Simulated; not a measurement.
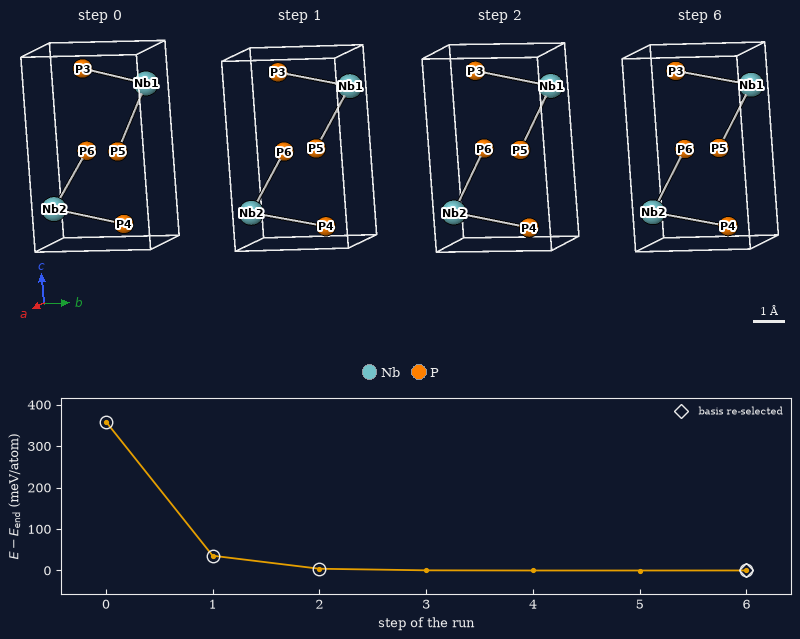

Frames of a relaxation of crystalline NbP2 (set up in P1), marked on the history of the run. A ball-and-stick model of the cell of the calculation, reduced to other axes, seen slightly off an axis. Lengths and directions refer to the drawn axes.

Case: cure: more steps.

Theory: DFT PBEsol, scalar-relativistic, plane waves, PAW. (plane-wave cutoff 420 eV; k-point mesh 6 × 6 × 4; occupations gaussian; smearing width 0.1 eV; no spin polarisation; cell and atoms relaxed; force threshold 0.005 eV/Å; at most 100 steps)

Question: Describe the path.

Answer: Over 5 accepted moves (6 points after the start) the energy falls by 359 meV per atom. The largest force component goes from 6.1 to 0.0016 eV/Å. Pressure: 0.31 GPa at the start and −0.01 GPa at the end. The SCF was repeated once at an unchanged geometry on a basis and grid sized afresh for the cell, which shifted the energy by 0.1 meV per atom at most. P3 moves most relative to the cell: 0.27 Å along [1 −3 0]. By element the largest moves are P 0.27 Å, Nb 0.19 Å. Cell: a 3.304 → 3.244 Å (−1.8 %), b 4.741 → 4.697 Å (−0.9 %), c 6.868 → 6.797 Å (−1.0 %), α 79.2° → 79.0°, β 76.1° → 76.2°, γ 69.6° → 69.8°. Volume −3.6 %. Near-neighbour distances that change, for instance: P3–P4 3.227 → 2.785 Å, Nb1–P3 2.200 → 2.588 Å, Nb1–P3 (another image) 2.952 → 2.582 Å, Nb1–P3 (another image) 2.920 → 2.582 Å. Among the angles between lasting bonds that change: Nb1–P3–Nb2 103.2° → 115.2°, Nb1–P3–Nb1 68.5° → 77.8°, Nb1–P3–Nb2 121.0° → 112.9°. The space group (tolerance 0.01 Å) goes from P1 (No. 1) to C2/m (No. 12). Energy changes below include the shifts from bases selected anew. From step 0 to 1: Nb atoms move most (0.19 Å), volume −6.9 %, energy −324 meV per atom. From step 1 to 2: P3 moves most (0.13 Å), volume +3.5 %, energy −31.5 meV per atom. From step 2 to 6: P6 moves most (0.03 Å), energy −4.1 meV per atom.

| step | E − E(0), meV/atom | largest force component, eV/Å | pressure, GPa | volume, Å³/atom | note |
| --- | --- | --- | --- | --- | --- |
| 0 | 0.00 | 6.0590 | 0.31 | 16.206 |  |
| 1 | -323.75 | 1.5290 | 6.53 | 15.091 |  |
| 2 | -355.21 | 0.2111 | 0.00 | 15.623 |  |
| 3 | -359.03 | 0.0672 | -0.27 | 15.664 |  |
| 4 | -359.43 | 0.0180 | 0.06 | 15.615 |  |
| 5 | -359.44 | 0.0016 | 0.01 | 15.621 |  |
| 6 | -359.35 | 0.0016 | -0.01 | 15.621 | same geometry, new basis |

Timing: the PBEsol cell relaxation behind this (6 atoms in its input) took 2.4 min of wall time on one thread of Intel Xeon at 2.7 GHz, with a peak memory of 0.49 GiB. Launch command: `dft run input.yaml --threads 1 --pin off --max-ram 2560MiB --backend cpu --events-out ev --progress --plain --runs-dir out`. The host was shared, so the time is rough. The program was a development build.
